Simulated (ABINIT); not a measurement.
# WO$_{3}$: band-structure run

The run: band-structure run of WO$_{3}$ (Pm-3m, 4 atoms in the cell). Method and program: Kohn-Sham DFT of a periodic cell, TB-mBJ, JTH PAW LDA v2.0 (ABINIT 10.8.3).

The structure derives from a Materials Project entry. The run did not end well.

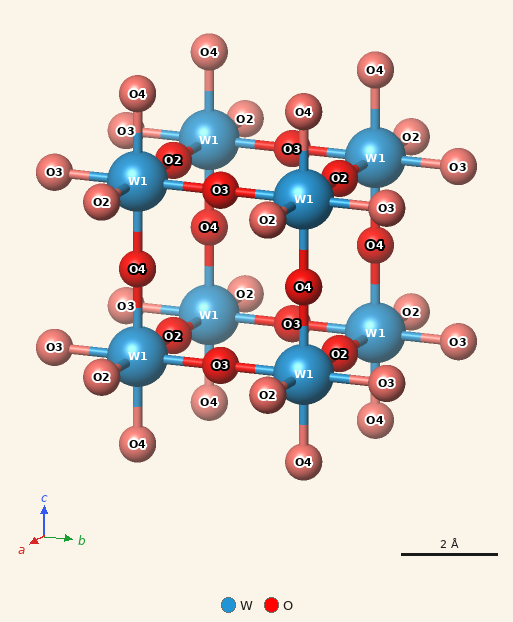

*The input geometry (ball-and-stick view of the cell of the calculation, seen slightly off an axis; neighbours outside the cell are drawn fainter; atoms are numbered from 1 in the order of the input).*

Input file
```
# Datasets: ground state, then fixed potential
ndtset 2

# Pseudopotentials
pp_dirpath "./"
pseudos "W.LDA_PW-JTH.xml, O.LDA_PW-JTH.xml"

# Structure
acell 7.1926845517 7.1926845517 7.1926845517
rprim
     1.0000000000     0.0000000000     0.0000000000
     0.0000000000     1.0000000000     0.0000000000
     0.0000000000     0.0000000000     1.0000000000
ntypat 2
znucl 74 8
natom 4
typat 1 2 2 2
xred
     0.0000000000     0.0000000000     0.0000000000
     0.5000000000     0.0000000000     0.0000000000
     0.0000000000     0.5000000000     0.0000000000
     0.0000000000     0.0000000000     0.5000000000

# Plane-wave basis
ecut 28.0
pawecutdg 50.0
pawovlp 30

# Exchange and correlation
ixc -208012
usekden 1
pawxcdev 0

# Bands and occupations
occopt 3
tsmear 0.05 eV

# SCF cycle
nstep 100
diemix 0.3
optforces 0
optstress 0

# Output
iomode 3
prtwf 0
prteig 0
prtebands 0
enunit 1
prtden1 1
prtkden1 1
prtvha1 1
prtvclmb1 1
prtpot1 1

# Dataset 1
kptopt1 1
ngkpt1 7 7 7
nshiftk1 1
shiftk1 0.0 0.0 0.0
nband1 20
tolvrs1 1.0e-7

# Dataset 2: bands along G-X-M-G-R-X
iscf2 -2
getden2 1
getkden2 1
nband2 26
nbdbuf2 4
tolwfr2 1.0e-11
kptopt2 -5
ndivsm2 6
prteig2 1
kptbounds2
     0.0000000000     0.0000000000     0.0000000000
     0.0000000000     0.5000000000     0.0000000000
     0.5000000000     0.5000000000     0.0000000000
     0.0000000000     0.0000000000     0.0000000000
     0.5000000000     0.5000000000     0.5000000000
     0.0000000000     0.5000000000     0.0000000000
```

Launched with:
```bash
abinit run.abi > log 2>&1
```

What the program printed
```
.Version 10.8.3 of ABINIT
 DATASET    1 : space group Pm -3 m (#221); Bravais cP (primitive cubic)
================================================================================
 Values of the parameters that define the memory need for DATASET  1.
     intxc =       0    ionmov =       0      iscf =       7    lmnmax =      18
     lnmax =       6     mgfft =      36  mpssoang =       3    mqgrid =    3001
     natom =       4  nloc_mem =       2    nspden =       1   nspinor =       1
    nsppol =       1      nsym =      48    n1xccc =       1    ntypat =       2
    occopt =       3   xclevel =       2
       mpw =        2649          nfft =       46656          nkpt =          20
 PAW method is used; the additional fine FFT grid is defined by:
   mgfftf=        48    nfftf =    110592
================================================================================
================================================================================

 DATASET    2 : space group Pm -3 m (#221); Bravais cP (primitive cubic)
================================================================================
 Values of the parameters that define the memory need for DATASET  2.
     intxc =       0    ionmov =       0      iscf =      -2    lmnmax =      18
     lnmax =       6     mgfft =      36  mpssoang =       3    mqgrid =    3001
     natom =       4  nloc_mem =       2    nspden =       1   nspinor =       1
    nsppol =       1      nsym =      48    n1xccc =       1    ntypat =       2
    occopt =       3   xclevel =       2
       mpw =        2657          nfft =       46656          nkpt =          39
 PAW method is used; the additional fine FFT grid is defined by:
   mgfftf=        48    nfftf =    110592
================================================================================
================================================================================

--------------------------------------------------------------------------------
------------- Echo of variables that govern the present computation ------------
--------------------------------------------------------------------------------
 -outvars: echo values of preprocessed input variables --------
            acell      7.1926845517E+00  7.1926845517E+00  7.1926845517E+00 Bohr
              amu      1.83850000E+02  1.59994000E+01
           diemix      3.00000000E-01
             ecut      2.80000000E+01 Hartree
           enunit           1
           getden1          0
           getden2          1
          getkden1          0
          getkden2          1
             iscf1          7
             iscf2         -2
              ixc     -208012
           jdtset        1    2
           kptopt1          1
           kptopt2         -5
         kptrlatt        7    0    0      0    7    0      0    0    7
          kptrlen1     5.03487919E+01
          kptrlen2     3.00000000E+01
            natom           4
            nband1         20
            nband2         26
           nbdbuf1          0
           nbdbuf2          4
           ndtset           2
           ndivsm1          0
           ndivsm2          6
            ngfft          36      36      36
          ngfftdg          48      48      48
             nkpt1         20
             nkpt2         39
            nstep         100
             nsym          48
           ntypat           2
           occopt           3
        optforces           0
        optstress           0
        pawecutdg      5.00000000E+01 Hartree
          pawovlp      3.0000000000E+01
         pawxcdev           0
        prtebands           0
           prteig1          0
           prteig2          1
          prtkden           1
           prtpot1          1
           prtpot2          0
         prtvclmb1          1
         prtvclmb2          0
           prtvha1          1
           prtvha2          0
            prtwf           0
           shiftk1     0.00000000E+00  0.00000000E+00  0.00000000E+00
           shiftk2     5.00000000E-01  5.00000000E-01  5.00000000E-01
          spgroup         221
           tolvrs1     1.00000000E-07
           tolvrs2     0.00000000E+00
           tolwfr1     0.00000000E+00
           tolwfr2     1.00000000E-11
           tsmear      1.83746611E-03 Hartree
            typat      1  2  2  2
          usekden           1
           useylm           1
           xangst      0.0000000000E+00  0.0000000000E+00  0.0000000000E+00
                       1.9031023737E+00  0.0000000000E+00  0.0000000000E+00
                       0.0000000000E+00  1.9031023737E+00  0.0000000000E+00
                       0.0000000000E+00  0.0000000000E+00  1.9031023737E+00
            xcart      0.0000000000E+00  0.0000000000E+00  0.0000000000E+00
                       3.5963422759E+00  0.0000000000E+00  0.0000000000E+00
                       0.0000000000E+00  3.5963422759E+00  0.0000000000E+00
                       0.0000000000E+00  0.0000000000E+00  3.5963422759E+00
             xred      0.0000000000E+00  0.0000000000E+00  0.0000000000E+00
                       5.0000000000E-01  0.0000000000E+00  0.0000000000E+00
                       0.0000000000E+00  5.0000000000E-01  0.0000000000E+00
                       0.0000000000E+00  0.0000000000E+00  5.0000000000E-01
            znucl       74.00000    8.00000

================================================================================

 chkinp: Checking input parameters for consistency, jdtset=   1.

 chkinp: Checking input parameters for consistency, jdtset=   2.

================================================================================
== DATASET  1 ==================================================================

--- !DatasetInfo
iteration_state: {dtset: 1, }
dimensions: {natom: 4, nkpt: 20, mband: 20, nsppol: 1, nspinor: 1, nspden: 1, mpw: 2649, }
cutoff_energies: {ecut:  28.0, pawecutdg:  50.0, }
electrons: {nelect:   3.20000000E+01, charge:   0.00000000E+00, occopt:   3.00000000E+00, tsmear:   1.83746611E-03, }
meta: {optdriver: 0, ionmov: 0, optcell: 0, iscf: 7, paral_kgb: 0, }
...

 Real(R)+Recip(G) space primitive vectors, cartesian coordinates (Bohr,Bohr^-1):
 R(1)=  7.1926846  0.0000000  0.0000000  G(1)=  0.1390301  0.0000000  0.0000000
 R(2)=  0.0000000  7.1926846  0.0000000  G(2)=  0.0000000  0.1390301  0.0000000
 R(3)=  0.0000000  0.0000000  7.1926846  G(3)=  0.0000000  0.0000000  0.1390301
 Unit cell volume ucvol=  3.7211146E+02 bohr^3
 Angles (23,13,12)=  9.00000000E+01  9.00000000E+01  9.00000000E+01 degrees

 Coarse grid specifications (used for wave-functions):

 getcut: wavevector=  0.0000  0.0000  0.0000  ngfft=  36  36  36
         ecut(hartree)=     28.000   => boxcut(ratio)=   2.10120

 Fine grid specifications (used for densities):

 getcut: wavevector=  0.0000  0.0000  0.0000  ngfft=  48  48  48
         ecut(hartree)=     50.000   => boxcut(ratio)=   2.09653

--- Pseudopotential description ------------------------------------------------
- pspini: atom type   1  psp file is ./W.LDA_PW-JTH.xml
 Pseudopotential format is: paw10
 basis_size (lnmax)=  6 (lmn_size= 18), orbitals=   0   0   1   1   2   2
 Spheres core radius: rc_sph= 2.41188978
 Shapefunction is BESSEL type: shapef(r,l)=aa(1,l)*jl(q(1,l)*r)+aa(2,l)*jl(q(2,l)*r)
 Radius for shape functions =  2.10354610
 Compensation charge density is not taken into account in XC energy/potential

- pspini: atom type   2  psp file is ./O.LDA_PW-JTH.xml
 Pseudopotential format is: paw10
 basis_size (lnmax)=  4 (lmn_size=  8), orbitals=   0   0   1   1
 Spheres core radius: rc_sph= 1.41465230
 Shapefunction is SIN type: shapef(r)=[sin(pi*r/rshp)/(pi*r/rshp)]**2
 Radius for shape functions =  1.20231231
 Compensation charge density is not taken into account in XC energy/potential

   1.91739751E+03                                ecore*ucvol(ha*bohr**3)
--------------------------------------------------------------------------------

================================================================================

--- !BeginCycle
iteration_state: {dtset: 1, }
solver: {iscf: 7, nstep: 100, nline: 4, wfoptalg: 10, }
tolerances: {tolvrs: 1.00E-07, }
...

     iter   Etot(hartree)      deltaE(h)  residm     vres2
 ETOT  1  -91.370187220228    -9.137E+01 7.369E+00 1.039E+04
 ETOT  2  -93.520684388644    -2.150E+00 1.017E-01 2.707E+17
 ETOT  3  -91.373530587379     2.147E+00 1.542E-01 2.665E+19
 ETOT  4  -37.020605481204     5.435E+01 1.555E+02 1.047E+18
 ETOT  5  -68.339465731447    -3.132E+01 7.419E+01 5.129E+17
 ETOT  6  -60.286961489616     8.053E+00 2.064E+01 2.513E+17
 ETOT  7  -62.345305270010    -2.058E+00 1.864E+00 1.231E+17
 ETOT  8  -68.289704286991    -5.944E+00 2.733E-01 6.032E+16
 ETOT  9   6.1960091469476     7.449E+01 1.836E+23 2.956E+16
 ETOT 10   85.211927528747     7.902E+01 2.052E+17 1.448E+16
 ETOT 11   119.14957399504     3.394E+01 4.103E+18 7.097E+15
 ETOT 12   142.68320901005     2.353E+01 6.942E+17 3.478E+15
 ETOT 13  -73.592360608306    -2.163E+02 1.967E+02 1.704E+15
 ETOT 14  -91.405499547832    -1.781E+01 5.968E+00 8.350E+14
 ETOT 15  -94.403198948577    -2.998E+00 2.976E-01 4.091E+14
 ETOT 16  -95.111303059711    -7.081E-01 1.403E-01 2.005E+14
 ETOT 17  -95.371622134213    -2.603E-01 5.351E-02 9.823E+13
 ETOT 18   28.204361321719     1.236E+02 3.945E+13 4.813E+13
 ETOT 19   168.34600813271     1.401E+02 9.630E+14 2.359E+13
 ETOT 20   198.80131644990     3.046E+01 2.504E+15 1.156E+13
 ETOT 21   131.49201235006    -6.731E+01 1.317E+13 5.663E+12
 ETOT 22   169.90951172824     3.842E+01 1.384E+16 2.775E+12

--- !BUG
message: |

     newocc:
      The calling routine gives nelect=   0.32000000D+02
      The lowest bound is  -0.10207344D+10, with nelect=  0.00000000D+00
      The highest bound is   0.10000000D+07, with nelect=  0.27276968D+02
...

  Action: contact ABINIT group (please attach the output of `abinit -b`)
```

What the run reported

| quantity | value |
| --- | --- |
| outcome | ended with an error |
| space group (tolerance 0.01 Å) | Pm-3m (221) |
| hardware | 1 thread of Intel Xeon @ 2.50GHz (Skylake/Cascade Lake), 189 GiB of memory available, shared host |
| wall time | 10 min |
| peak memory | 0.18 GiB |

What went wrong

The run ended with an error.
